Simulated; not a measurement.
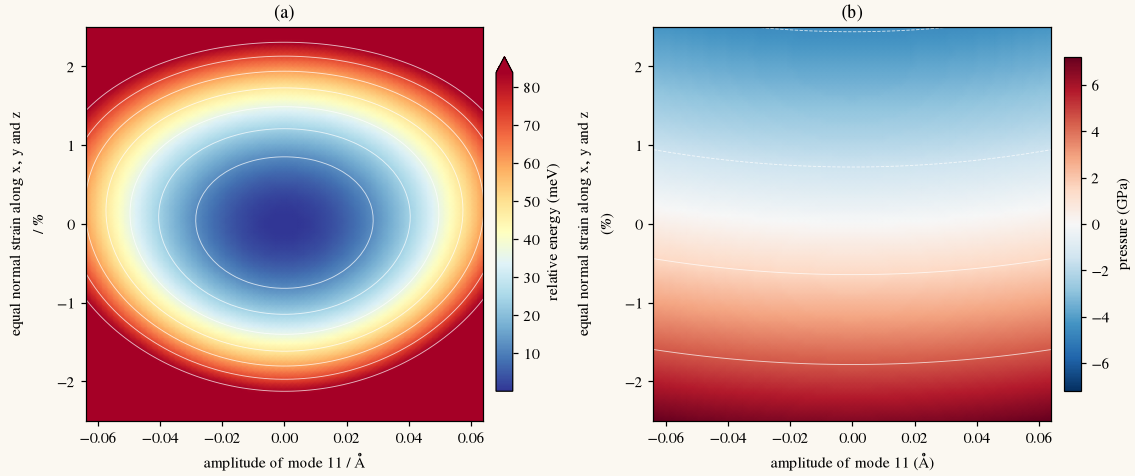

ZnSe (P4/nmm, No. 129; 4 atoms in the cell). The energy is mapped over a normal mode and a strain (zone-centre modes of the 4-atom cell of this scan) (x along [1 0 0], y along [0 1 0], z along [0 0 1] of the conventional cell). First axis: amplitude of mode 11 (203 cm⁻¹), largest displacement in the unstrained cell. Second axis: equal normal strain along x, y and z. Nothing is relaxed (the pattern is fixed in fractional coordinates). The scan uses a 7 × 7 grid; 28 points were computed and 21 follow by symmetry. Points are written as (first, second). All energies are given in meV per cell relative to the lowest grid point. The calculation used DFT LDA, scalar-relativistic, plane waves, PAW. Settings: cutoff 520 eV, k-mesh 8×8×6 in the order of the run's cell vectors, gaussian smearing 0.05 eV, no spin polarisation.

Panel (a) is the energy; panel (b) is the computed pressure, in GPa.

In the figure: a smooth colour map with a few white contour lines, one colour for all values above the top of the scale. Between grid points the surface is interpolated.

**How does the pressure vary over the map, and what is it at the lowest grid point?**

It runs from −4.6 GPa at (0.000 Å, 2.50 %) to 7.2 GPa at (−0.064 Å, −2.50 %). At the lowest grid point, (0.000 Å, 0.00 %), it is 0.0 GPa.

PAW datasets: the set soft_1.

Cost: the run behind this (4 atoms in its input) took 14 min of wall time on 2 threads of Arm Neoverse N1. Launch command: `dft run input.yaml --threads 2 --pin off --max-ram 4096MiB --backend cpu --events-out ev --progress --plain --runs-dir out`. The host was shared, so the time is rough. The program was a development build.
